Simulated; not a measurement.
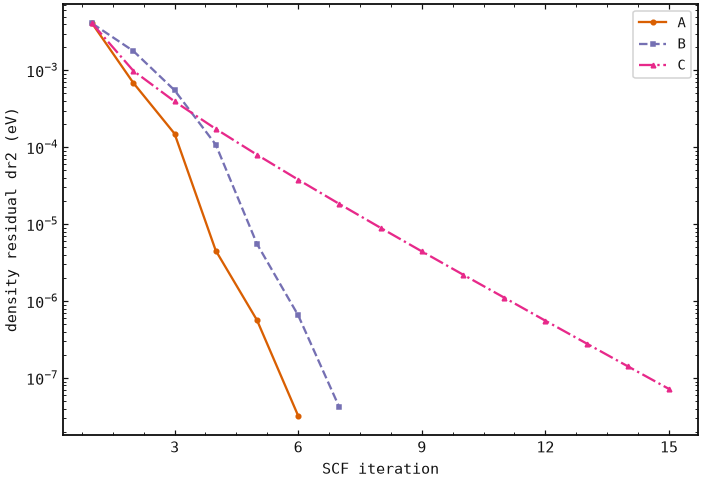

Several SCF runs on one cell, each with SCF settings of its own.
System: Ag$_{3}$Sn (Pmmn, 8 atoms in the cell).
Method: DFT, PBE, PAW, plane waves, scalar-relativistic; cutoff 420 eV, 6×5×6 k-mesh, Fermi–Dirac smearing of 0.05 eV.
All start from atomic densities corrected by a trained network.
Iteration limit: 70.

A: Broyden, beta 0.5, preconditioner ldos
B: MSR1 mixing, preconditioner resta (dropped by the program for a metal)
C: linear mixing, beta 0.3, no preconditioner

Which runs converged, and in how many iterations?

Run A converged in 6 iterations. Run B converged in 7 iterations. Run C converged in 15 iterations.

The converged runs agree in energy within 1 meV per atom.

Timing: 3 timed runs behind this (inputs of 8 atoms) took 12 to 20 s of wall time each, on 2 threads of Intel Xeon Platinum 8375C (Ice Lake). The hosts were shared, so the times are rough. The program was a development build.
